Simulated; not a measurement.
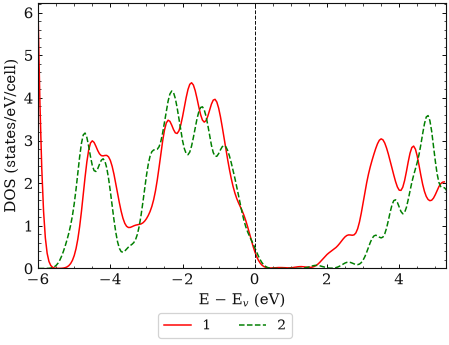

Total densities of states of ZnCdSe2, space group R3m (No. 160), 4 atoms in the cell, by two methods on the same cell. The curves are built from the levels of the k mesh with Gaussians 0.4 eV wide, which also blur the band edges. Each is counted from its own valence-band top.

Which curve is which? The methods: PBE, HSE06.

Answer. 1 is PBE; 2 is HSE06. PBE gives a gap of 0.69 eV and HSE06 gives a gap of 1.70 eV.

The meshes differ, so part of the difference in shape comes from the coarser one.

Settings. PBE: DFT, PBE, plane waves, PAW, no spin polarisation, 6×6×6 k mesh, 420 eV cutoff. HSE06: DFT, HSE06, plane waves, PAW, no spin polarisation, 4×4×4 k mesh, 420 eV cutoff.

Of two timed runs behind this (inputs of 4 atoms), the shorter took 5.9 s of wall time and the longer 99 s, on 4 threads of Intel Xeon at 2.5 GHz (Skylake/Cascade Lake). The hosts were shared, and the program was a development build.
